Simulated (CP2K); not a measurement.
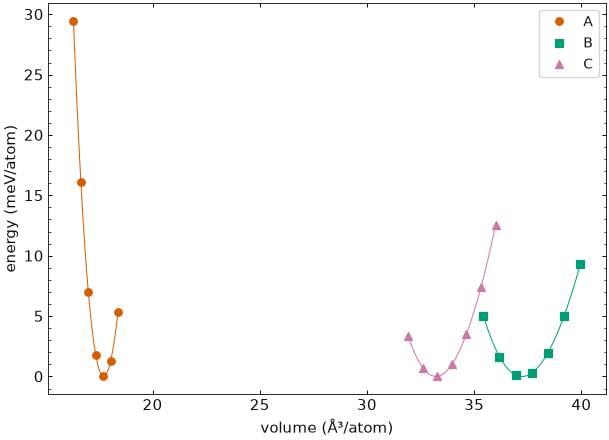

The figure shows the energy against volume, with one curve for each compound, for K₂S, K₂Se and PbF₂ (all in space group Fm-3m (No. 225)). The labels are replaced by letters.

Method: DFT in Gaussian orbitals with a plane-wave density, no spin polarisation; energies at scaled volumes of the given cell, shape and fractions fixed, counted from the fit's minimum, third-order Birch-Murnaghan fit (CP2K 2026.2). Level: PBEsol.

- occupations: Fermi–Dirac
- smearing width: 0.05 eV
- potentials: GTH PBE with UZH TZVP basis

Question: Which letter stands for which compound?

Answer: A: PbF2; B: K2Se; C: K2S.

Caveats: spin-orbit coupling left out, heavy elements (PbF2).

Cost: 3 timed runs behind this (PBEsol equation of state; inputs of 3 atoms) needed 2.3 to 10 min of wall time each, on one thread of various Arm Neoverse and Intel Xeon processors. The hosts were shared with other jobs, which can slow a run.
